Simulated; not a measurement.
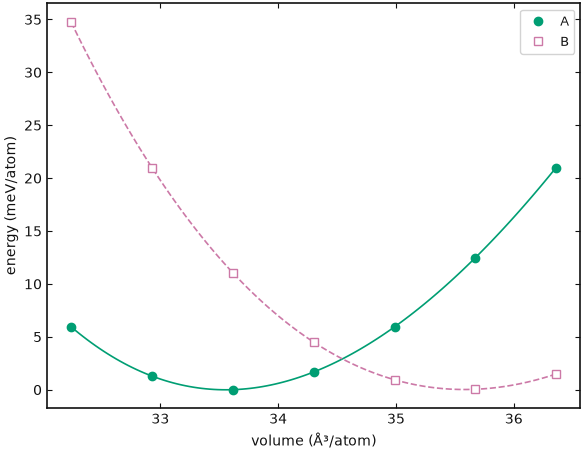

The figure compares two calculations of the energy against volume, each curve from its own zero. The first is for AgI, space group P6_3mc (No. 186).

The cell holds 4 atoms.

How it was computed, with an electronic-structure code: plane-wave DFT, no spin polarisation; energies at scaled volumes of the given cell, shape and fractions fixed, counted from the fit's minimum, third-order Birch-Murnaghan fit. Level: PBEsol.

```
       setting        value
        k mesh        7×7×4
   occupations  Fermi–Dirac
smearing width      0.05 eV
    potentials   built-in PAW
   wave cutoff       420 eV
density cutoff      1680 eV
```

In the second, the level changes from PBEsol to r2SCAN. The second calculation uses wave cutoff 500.0 eV.

Which of A and B is the second calculation, and what did the change do?

Answer. B. The equilibrium volume rises from 33.56 to 35.58 Å³/atom (+6.0 %) and the bulk modulus falls from 34.1 to 28.9 GPa (−15 %).

For both, limits of the calculation: the atomic fractions, and in a volume scan the shape, are frozen while scaling, which makes layered, chain and framework solids too stiff.

V0 and the bulk modulus come from third-order Birch–Murnaghan fits.

Wall times with 4 atoms in the input: PBEsol single point (7 runs), 5.5 to 9 s each; r2SCAN single point (7 runs), 11 to 20 s each; PBEsol equation of state, 50 s; r2SCAN equation of state, 1.8 min. They ran on 2 threads of Intel Xeon at 2.7 GHz. The times give a sense of scale, and aren't a controlled comparison. The hosts were shared, and the program was a development build.
